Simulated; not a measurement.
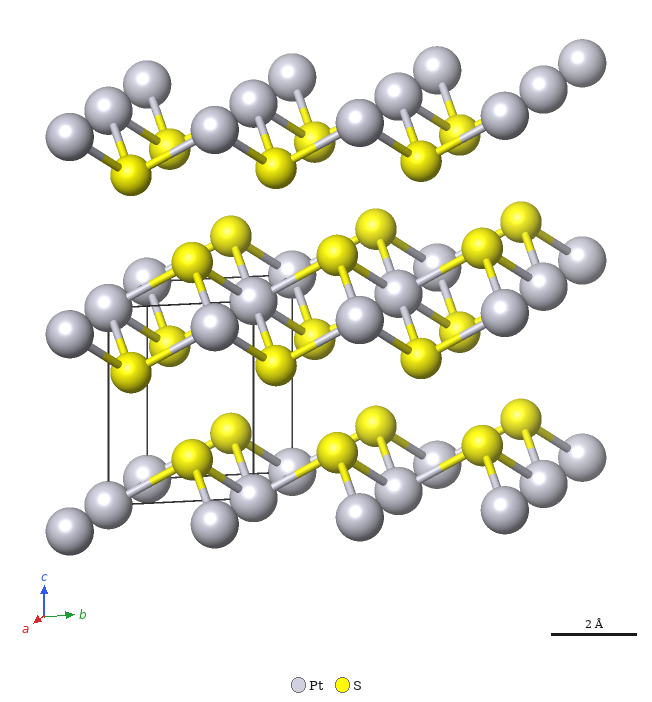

Fig. 1: The structure as given in the input (ball-and-stick view of the cell of the calculation, repeated 2 × 3 × 2, seen slightly off an axis). Near neighbours in the crystal (not all of them lie inside the picture): Pt has 6 S at 2.38 Å; S has 3 Pt at 2.38 Å.

**Run report: PtS₂, single-point calculation**

The run: single-point calculation of PtS₂ (3 atoms in the cell). Method and program: DFT PBEsol, scalar-relativistic, plane waves, PAW, no spin polarisation.

The structure derives from an entry of the Crystallography Open Database. It belongs to a series of runs on one base structure; here: band edges and mean potential of the bulk.

Input file:
```yaml
crystal:
  lattice:
    - [3.5713268724, 1.0e-10, 0.0]
    - [-1.7856634363, 3.0928597967, 0.0]
    - [0.0, 0.0, 4.7682758087]
  atoms:
    - { symbol: Pt, position: [0.0, 0.0, 0.0] }
    - { symbol: S, position: [0.3333333333, 0.6666666667, 0.2509462045] }
    - { symbol: S, position: [0.6666666667, 0.3333333333, 0.7490537955] }
basis:
  ecutwfc: 420
kpoints:
  mp_grid: { grid: [12, 12, 8] }
  band_path: { path: [VBM, CBM], npoints: 2 }
hamiltonian:
  xc: pbesol
scf:
  occupations: { method: gaussian, width: 0.02 }
output:
  forces: true
  stress: true
  eigenvalues: true
  write_density: true
  write_potential: true
  elf: true
  volumetric_format: npy
```

Run as:
```bash
dft run input.yaml --threads 2 --pin off --max-ram 4096MiB --backend cpu --events-out ev --progress --plain --runs-dir out
```

The program's output:
```
Engine: dft, x86_64-unknown-linux-gnu
Pseudopotentials: kind: paw
Pseudopotential: Pt, paw, valence charge 18, recommended cutoff 420 eV (normal), Pt.paw
Pseudopotential: S, paw, valence charge 6, recommended cutoff 420 eV (normal), S.paw
Functional definition: PBEsol
  exchange = pbesol_x
  correlation = pbesol_c
Crystal: 3 atoms, lattice volume = 52.669 Å³
Basis set: ecut = 420 eV, 1005 PW (Γ), exchange–correlation on 48×48×64 points (8 copies of the dense FFT grid, shifted against one another)
Bands: 19, of which v1, the nominal top of the filled ones, is band 15 counted from 1 (14 counted from 0)
Symmetry: 12 space group operations
Space group: P-3m1 (ITA 164), of the structure as read, at distance tolerance 3.7e-5 Å
k-points: 131 of 1152
Non-local potential: Pt, projectors of the file, l = 0: 3, l = 1: 2, l = 2: 2, l = 3: 1
Non-local potential: S, projectors of the file, l = 0: 2, l = 1: 2, l = 2: 2
PAW form: soft (Blöchl's): semilocal exchange-correlation on the pseudo side does not see the compensation charge
PAW frozen core: Pt, regenerated for the run's functional, and the local potential with it (the file was generated under x = pbe(κ = 0.804, μ = 0.2195149727645171), c = pbe(β = 0.06672455060314922))
PAW frozen core: S, regenerated for the run's functional, and the local potential with it (the file was generated under x = pbe(κ = 0.804, μ = 0.2195149727645171), c = pbe(β = 0.06672455060314922))
PAW one-centre angular grid: Pt, 590 points (default); XC on 64 Gauss nodes
PAW one-centre angular grid: S, 110 points (default); XC on 64 Gauss nodes
Initial density: superposition of atomic densities (neutral atoms: chi_scale 0, normalization atom), corrected by the library's trained network
Initial wavefunctions: pseudopotential atomic-orbital guess
Functional: x = pbesol(κ = 0.804, μ = 0.12345679012345678), c = pbesol(β = 0.046)
SCF iter   1: F=—  HF=-14154.884996 eV  |F-HF|=—  |Δ(HF+E_count)|=         —  Δρ=4.43e-3  dr2=1.15e-2  ethr=1.77e-3  ⟨swp⟩=6.0  Hψ=12925  notcnv=0
preconditioner: auto → Resta (q_TF=auto, 2.484 Å⁻¹)  ε∞=7.2  [insulator: Δε(μ)=0.226 eV  Ē_g=9.664 eV  σ=0.020 eV  W_gap=1.00  n_scr=20 (ndim 8)  ℏωp=24.0 eV  f_vac=0.007  D(μ)=0.00/eV (n_scr^D=0)  ε∞_Penn≈7.2]
SCF iter   2: F=—  HF=-14154.883632 eV  |F-HF|=—  |Δ(HF+E_count)|=   1.36e-3  Δρ=2.51e-3  dr2=4.11e-3  ethr=3.82e-5  ⟨swp⟩=2.0  Hψ=4610  notcnv=0
SCF iter   3: F=—  HF=-14154.882875 eV  |F-HF|=—  |Δ(HF+E_count)|=   7.58e-4  Δρ=3.96e-4  dr2=5.46e-5  ethr=1.37e-5  ⟨swp⟩=2.0  Hψ=4440  notcnv=0
SCF iter   4: F=—  HF=-14154.882931 eV  |F-HF|=—  |Δ(HF+E_count)|=   5.68e-5  Δρ=1.21e-4  dr2=7.85e-6  ethr=1.82e-7  ⟨swp⟩=2.5  Hψ=3913  notcnv=0
SCF iter   5: F=—  HF=-14154.882936 eV  |F-HF|=—  |Δ(HF+E_count)|=   4.67e-6  Δρ=2.30e-5  dr2=3.02e-7  ethr=2.62e-8  ⟨swp⟩=2.1  Hψ=3643  notcnv=0
SCF iter   6: F=-14154.882936 eV  HF=-14154.882936 eV  |F-HF|=8.15e-9  |Δ(HF+E_count)|=   3.65e-7  Δρ=4.19e-6  dr2=1.21e-8  ethr=3.33e-10  ⟨swp⟩=9.6  Hψ=17922  notcnv=0
SCF 1 converged in 6 iterations: F = -14154.882936 eV  dr2 = 1.21e-8
  greatest PAW one-centre occupation: 1.000 electrons in one spin orbital (limit 2), on the Pt atom at site 0 (counted from 0), in its partial waves of l = 0
NSCF: frozen V_eff on 34 k-points
NSCF: frozen V_eff on 34 k-points
NSCF: frozen V_eff on 34 k-points
NSCF: frozen V_eff on 34 k-points
NSCF: frozen V_eff on 34 k-points
NSCF: frozen V_eff on 6 k-points
NSCF: frozen V_eff on 18 k-points
NSCF: frozen V_eff on 28 k-points
NSCF: frozen V_eff on 30 k-points
NSCF: frozen V_eff on 26 k-points
NSCF: frozen V_eff on 4 k-points
NSCF: frozen V_eff on 24 k-points
NSCF: frozen V_eff on 6 k-points
NSCF: frozen V_eff on 14 k-points
NSCF: frozen V_eff on 6 k-points
NSCF: frozen V_eff on 14 k-points
NSCF: frozen V_eff on 14 k-points
NSCF: frozen V_eff on 6 k-points
NSCF: frozen V_eff on 3 k-points
SCF converged after 6 iterations
Free energy (F): -14154.882936 eV
Harris-Foulkes:  -14154.882936 eV  (|F-HF|=8.15e-9)
Internal energy: -14154.882936 eV  (E = F + TS)
E sigma→0 (E₀):  -14154.882936 eV
Fermi energy:    12.073600 eV
--- Per-component energies (eV) ---
  E_band       = -299.971918
  E_kinetic    = 850.628108
  E_local      = -2870.837583  (includes V_loc(G=0)·N_el)
  E_nonlocal   = 258.855021
  E_hartree    = 1119.696037
  E_xc         = -452.833352
  E_vxc        = -477.545074  (∫ρ·V_xc dr)
  E_paw        = -10484.049082  (= ΣΔE_a)
  E_vpaw       = -300.467508  (= ΣTr[D̂ρ^β])
  E_aug_tail   = 0.000176  (compensation charges beyond the density's cutoff)
  E_ewald      = -2576.753140
  E_core_change = 0.410880  (= ΣΔE_core)
  E_smearing   = -0.000000  (= −TS)
  E_closure    = 0.000000  (closes the sum)
  Σ components = -14154.882936   (vs F -14154.882936, Δ=0.00e0)
--- Forces (eV/Å), atoms counted from 1 ---
  atom   1  Pt    -0.00000000     0.00000000     0.00000000
  atom   2  S     -0.00000000     0.00000000     0.00297837
  atom   3  S      0.00000000    -0.00000000    -0.00297837
  max |Σ_I F_I| component: 6.94e-18 eV/Å
--- Stress (GPa, compression-positive) ---
        0.036467      -0.000000      -0.000000
       -0.000000       0.036467       0.000000
       -0.000000       0.000000       0.015843
  P = ⅓ Tr σ = 0.0296 GPa (0.296 kbar)
--- Band table (eV; the first three rows and the last of 131) ---
  k-point 0: bands = ["-87.8966", "-42.0998", "-42.0998", "-41.9782", "-3.8933", "-0.5438", "4.4376", "4.8631", "4.8631", "7.7432", "7.7432", "9.5876", "10.4606", "10.4606", "11.9554", "13.4229", "13.4229", "15.6884", "16.9700"]
  k-point 1: bands = ["-87.8966", "-42.0998", "-42.0998", "-41.9782", "-3.8295", "-0.7255", "4.6798", "4.8703", "4.8703", "7.7356", "7.7356", "9.5456", "10.3927", "10.3927", "11.6910", "13.5497", "13.5497", "15.8260", "17.2727"]
  k-point 2: bands = ["-87.8966", "-42.0998", "-42.0998", "-41.9783", "-3.6510", "-1.1551", "4.8880", "4.8880", "5.2807", "7.7180", "7.7180", "9.3806", "10.2403", "10.2403", "11.1346", "13.8591", "13.8591", "16.2378", "17.9260"]
  k-point 130: bands = ["-87.8962", "-42.1143", "-42.1143", "-41.9754", "-1.5821", "-1.5821", "5.0483", "5.0483", "5.4026", "7.2827", "7.2827", "7.5393", "8.1846", "9.5333", "9.5333", "13.9431", "13.9431", "18.6811", "19.3441"]
```

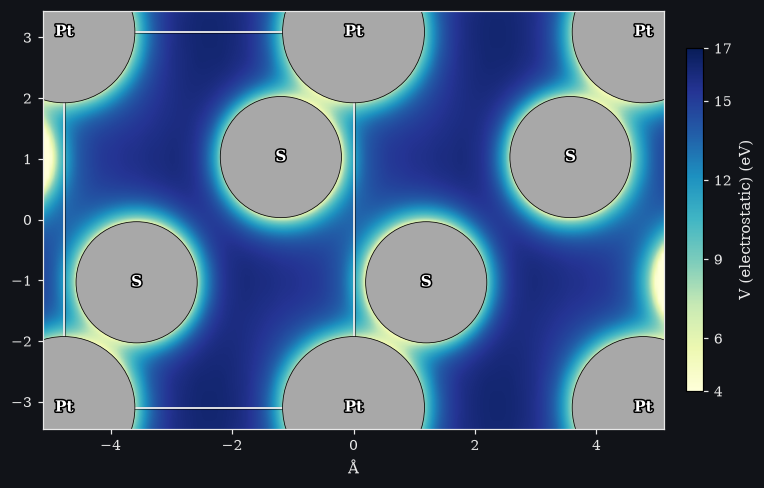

Fig. 2: Electrostatic potential energy of an electron on the (110) plane of the conventional cell. Grey discs, where drawn, cover atomic cores. The plane passes through Pt and S nuclei. Outside the cores the potential energy rises away from the atoms and is highest about 2.4 Å from the nearest atoms; outside the discs it spans about 12 eV, and its zero is arbitrary. The fields are those of the smooth PAW valence density.

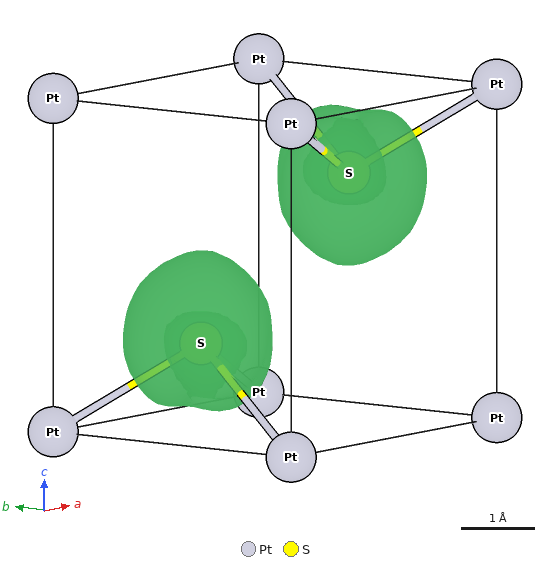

Fig. 3: Isosurface of the ELF at 0.7 (green), seen at an oblique angle. Core shells and regions of very low density are left out. Sticks mark near contacts. The outline is the cell set on symmetry axes. Values along some short contacts: Pt–S (2.38 Å): the ELF is about 0.45 at the midpoint.

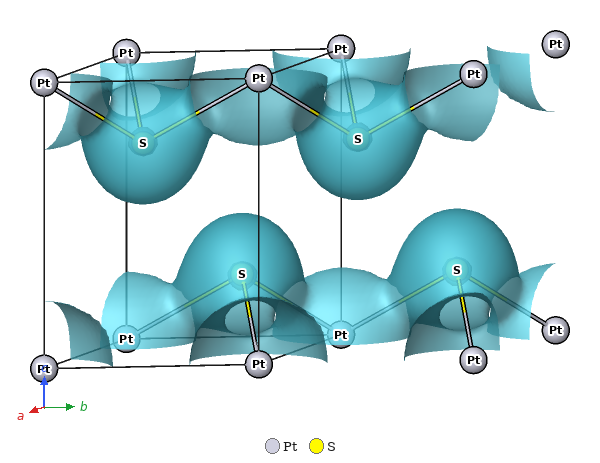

Fig. 4: Isosurface of the valence pseudo-density at 0.5 e/Å³ (cyan), seen slightly off an axis. Sticks mark near contacts. The outline is the cell set on symmetry axes. At this value the density is joined into sheets; it holds about 75 % of the electrons treated as valence (semicore included). On the grid the lowest density along these lines, outside the cores, is 0.68 e/Å³ (Pt–S, 2.38 Å).

Results in brief:

- outcome: converged
- space group (tolerance 0.01 Å): P-3m1 (164)
- electrons treated: 30
- free energy: −14154.8829 eV
- Fermi energy: 12.074 eV
- gap on the k-point mesh: 0.24 eV
- gap on the band path: 0.13 eV
- pressure: 0.03 GPa
- largest force (length of the vector): 0.003 eV/Å
- hardware: 2 threads of Intel Xeon @ 2.90GHz (Ice Lake), 16 GiB of memory available, shared host
- wall time: 5.1 s (CPU time 9.7 s)
- peak memory: 0.46 GiB

Notes:

Spin–orbit coupling is left out, which matters for Pt.
